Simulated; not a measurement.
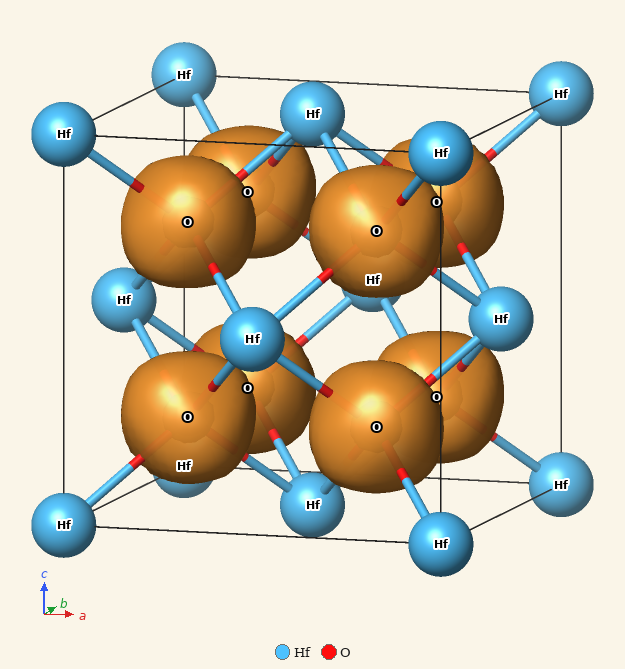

Figure 1: HfO2. Isosurface of the electron localisation function at 0.65 (orange), seen slightly off an axis. Core shells and regions of very low density are left out. Sticks mark near contacts.

Space group Fm-3m; a structure taken from a database or generated by program, which may or may not match a known phase.

Theory: DFT PBE, scalar-relativistic, plane waves, PAW.

In a PAW calculation such maps are meaningful between the atoms, not at the nuclei.

Describe the localisation domains.

Answer. The ELF exceeds this value in eight regions wrapped around O (the valence shell of each), counted in one cell of 12 atoms. Any copies at cell faces, edges or corners count once. Profiles from the grid: Hf–O (2.21 Å): the ELF peaks at about 0.85 in the valence shell of O, 0.6 Å from its nucleus, and drops to about 0.15 between the two atoms (no shared electron pair shows on this line).

Does the calculation make it a metal, or give it a gap?

Answer. It is gapped, with a Kohn–Sham gap of 3.7 eV on the k-point mesh (the band edges may lie off the mesh, which would make the gap smaller).

The PBE single point behind this (3 atoms in its input) took 35 s of wall time on one thread of Intel Xeon at 2.5 GHz (Skylake/Cascade Lake), with a peak memory of 0.34 GiB. The command was `dft run input.yaml --threads 1 --pin off --max-ram 2560MiB --backend cpu --events-out ev --progress --plain --runs-dir out`. The host was shared, so the time is rough. The program was a development build.
